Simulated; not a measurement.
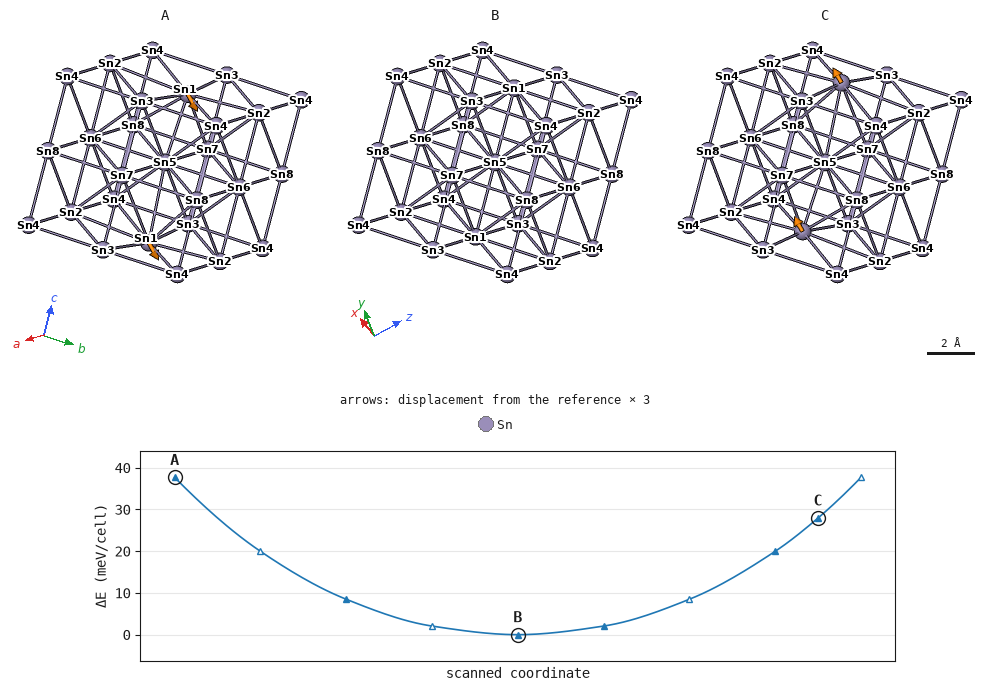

A scan of solid Sn (Immm) along one coordinate. Hollow markers are points alike by symmetry, not computed again. The picture is a ball-and-stick view of the cell of the calculation, seen from a free direction. Orange arrows: displacements from the reference.

The calculation used DFT PBEsol, scalar-relativistic, plane waves, PAW. (plane-wave cutoff 420 eV; k-point mesh 10 × 10 × 10; occupations gaussian; smearing width 0.15 eV; no spin polarisation). Energies (free energies at the smearing named) are counted from the cell as listed in its source, which wasn't relaxed.

Which coordinate changes from frame to frame?

Sn1 (one in each cell of 8 atoms) is moved along Cartesian [1 1 0], all else fixed. In the frames the displacement is −0.30 Å (A), 0.00 Å (B), 0.2625 Å (C). The lowest computed point lies at the displacement 0.00 Å (0.0 meV/cell). At the ends of the scan the energy is 37.7 meV/cell (−0.30 Å) and 37.7 meV/cell (0.30 Å). A fit over the points gives a curvature at zero of about 0.76 eV/Å². The well is symmetric. At the highest point the shortest interatomic distance is 3.19 Å, against 3.41 Å in the reference. The distortion takes the space group from Immm to Cm.

Time and hardware: 6 of the runs behind this (PBEsol single point; inputs of 8 atoms) took 76 s to 4.7 min of wall time each (median 3.1 min), on 2 threads of Arm Neoverse V2. Launch command: `dft run input.yaml --threads 2 --pin off --max-ram 5120MiB --backend cpu --events-out ev --progress --plain --runs-dir out`. The hosts were shared with other jobs. The program was a development build.
